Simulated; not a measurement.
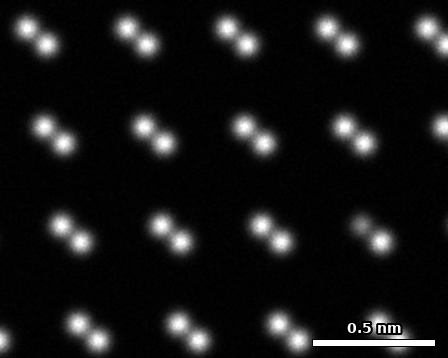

Dark-field STEM-like image of Cs (P6_3/mmc, No. 194) along [211]. Simulation: incoherent imaging, intensity Z^1.6 per atom, probe width 0.73 Å, thin sample. Shot noise was added.

The sample is 2 repeats (25.6 Å) thick. One point defect was put into the perfect crystal, without relaxing the atoms around it. Brightness is counted from the darkest point of the image. Host structure: coordinates from a relaxation with DFT PBEsol, scalar-relativistic, plane waves, PAW.

**Where is the defect (in Å from the left and the top edge), and what does its contrast suggest?**

At about 15 Å from the left and 9 Å from the top. The column is dimmer, which points to a vacancy or a lighter atom. The column holds 2 atoms (Cs) through the sample, and one Cs atom is missing, so its peak drops to about 50 % of that of its equals.

Time and hardware: the PBEsol cell relaxation behind this (2 atoms in its input) took 55 s of wall time on one thread (processor not recorded). The program was a development build.
